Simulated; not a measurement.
## Au: 6 runs along one coordinate

System: Au (I4/mmm, 1 atom in the cell).
Method: DFT PBEsol, scalar-relativistic, plane waves, PAW, no spin polarisation.

The 6 runs differ only in the geometry, by a strain of the cell at fixed fractional positions. Against run 4, the strain is εxx = η. The structure derives from an entry of the Crystallography Open Database.

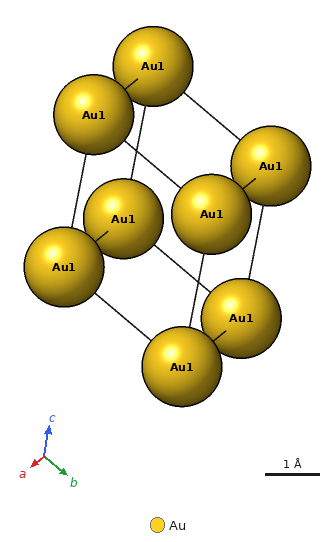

Figure 1. The structure of run 4 (spheres-only view of the reduced cell, seen slightly off an axis; atoms are numbered from 1 in the order of the input). An atom can appear more than once, as a periodic image.

## Input of run 4
```yaml
crystal:
  lattice:
    - [0.0, 2.0455, 2.0455]
    - [2.08641, 0.0, 2.0455]
    - [2.08641, 2.0455, 0.0]
  atoms:
    - { symbol: Au, position: [0.0, 0.0, 0.0] }
basis:
  ecutwfc: 420
kpoints:
  mp_grid: { grid: [20, 20, 20] }
hamiltonian:
  xc: pbesol
scf:
  occupations: { method: gaussian, width: 0.15 }
output:
  forces: true
  stress: true
  eigenvalues: true
```

Command:
```bash
dft run input.yaml --threads 1 --pin off --max-ram 2560MiB --backend cpu --events-out ev --progress --plain --runs-dir out
```

Run 2 differs from it as follows:
```diff
-    - [2.08641, 0.0, 2.0455]
-    - [2.08641, 2.0455, 0.0]
+    - [2.025045, 0.0, 2.0455]
+    - [2.025045, 2.0455, 0.0]
```

## Results, with one run withheld

```csv
run,strain parameter η (%),"free energy per atom, from the lowest run given (meV)",pressure (GPa)
1,−5.8824,11.55,6.83
2,−2.9412,?,?
3,−0.9804,0.00,−2.59
4,0.0000,3.92,−4.11
5,0.9804,9.59,−5.51
6,1.9608,16.89,−6.82
```

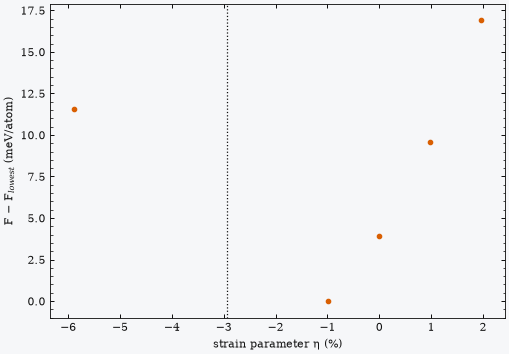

Figure 2. Free energy per atom of the runs given; the dotted line marks run 2.

Fit the runs given and predict run 2.

A cubic polynomial in the coordinate, fitted to the 5 runs given, misses them by under 0.01 meV per atom. With x = η + 0.7843, it reads F = 0.63719 + 3.4355 x + 0.97121 x² − 0.024035 x³ (meV per atom). At run 2 it gives −2.01 meV per atom, and the run itself gives −2.01. The fit has its minimum at η = −2.4500 %.

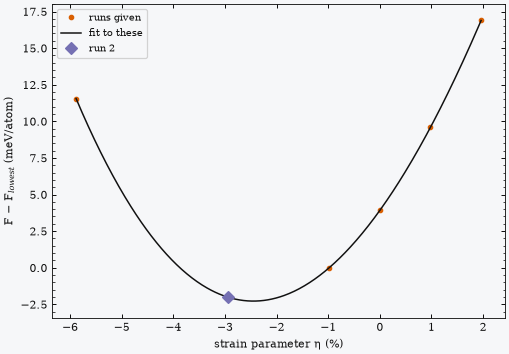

Figure 3. The fit and the withheld run.

## Output, shortened to warnings, some set-up lines, iterations and results (run 2)
```
Basis set: ecut = 420 eV, 331 PW (Γ), exchange–correlation on 40×40×40 points (8 copies of the dense FFT grid, shifted against one another)
Symmetry: 16 space group operations
k-points: 641 of 8000
Initial density: superposition of atomic densities (neutral atoms: chi_scale 0, normalization atom), corrected by the library's trained network
[...]
SCF iter   1: F=—  HF=-13007.102830 eV  |F-HF|=—  |Δ(HF+E_count)|=         —  Δρ=6.23e-3  dr2=6.02e-3  ethr=1.77e-3  ⟨swp⟩=4.4  Hψ=43831  notcnv=0
SCF iter   2: F=—  HF=-13007.101444 eV  |F-HF|=—  |Δ(HF+E_count)|=   1.39e-3  Δρ=2.71e-3  dr2=1.06e-3  ethr=3.17e-5  ⟨swp⟩=1.0  Hψ=14118  notcnv=0
SCF iter   3: F=—  HF=-13007.101152 eV  |F-HF|=—  |Δ(HF+E_count)|=   2.92e-4  Δρ=4.00e-4  dr2=1.01e-5  ethr=5.57e-6  ⟨swp⟩=2.1  Hψ=11854  notcnv=0
SCF iter   4: F=—  HF=-13007.101156 eV  |F-HF|=—  |Δ(HF+E_count)|=   3.73e-6  Δρ=4.34e-5  dr2=1.52e-7  ethr=5.29e-8  ⟨swp⟩=2.4  Hψ=13409  notcnv=0
SCF iter   5: F=-13007.101156 eV  HF=-13007.101156 eV  |F-HF|=4.91e-11  |Δ(HF+E_count)|=   1.16e-7  Δρ=2.83e-6  dr2=5.02e-10  ethr=8.01e-10  ⟨swp⟩=2.5  Hψ=14439  notcnv=0
SCF iter   6: F=-13007.101156 eV  HF=-13007.101156 eV  |F-HF|=3.27e-11  |Δ(HF+E_count)|=  2.75e-10  Δρ=5.48e-7  dr2=4.26e-11  ethr=2.64e-12  ⟨swp⟩=2.2  Hψ=29524  notcnv=0
SCF 1 converged in 6 iterations: F = -13007.101156 eV  dr2 = 4.26e-11
SCF converged after 6 iterations
Free energy (F): -13007.101156 eV
Harris-Foulkes:  -13007.101156 eV  (|F-HF|=3.27e-11)
Internal energy: -13007.098033 eV  (E = F + TS)
E sigma→0 (E₀):  -13007.099595 eV
Entropy (-TS):   -0.003122 eV (-3.122 meV/atom)
Fermi energy:    20.586695 eV
--- Per-component energies (eV) ---
  E_band       = -207.796861
  E_kinetic    = 604.772355
  E_local      = -1697.604525  (includes V_loc(G=0)·N_el)
  E_nonlocal   = 77.626793
  E_hartree    = 722.849602
  E_xc         = -226.670281
  E_vxc        = -274.726609  (∫ρ·V_xc dr)
  E_paw        = -9565.710735  (= ΣΔE_a)
  E_vpaw       = -363.565866  (= ΣTr[D̂ρ^β])
  E_aug_tail   = 0.001441  (compensation charges beyond the density's cutoff)
  E_ewald      = -2922.672161
  E_core_change = 0.309479  (= ΣΔE_core)
  E_smearing   = -0.003122  (= −TS)
  E_closure    = 0.000000  (closes the sum)
  Σ components = -13007.101156   (vs F -13007.101156, Δ=0.00e0)
--- Forces (eV/Å), atoms counted from 1 ---
  atom   1  Au     0.00000000     0.00000000     0.00000000
  max |Σ_I F_I| component: 1.00e-32 eV/Å
--- Stress (GPa, compression-positive) ---
        1.011685       0.000000       0.000000
        0.000000       0.679456       0.000000
        0.000000      -0.000000       0.679456
  P = ⅓ Tr σ = 0.7902 GPa (7.902 kbar)
```

Notes: Spin–orbit coupling is left out, which matters for Au.

Cost: 6 timed runs behind this (PBEsol single point) took 13 to 20 s of wall time each (median 15 s), on one thread of Intel Xeon at 2.5 GHz (Skylake/Cascade Lake). The hosts were shared with other jobs. The program was a development build.
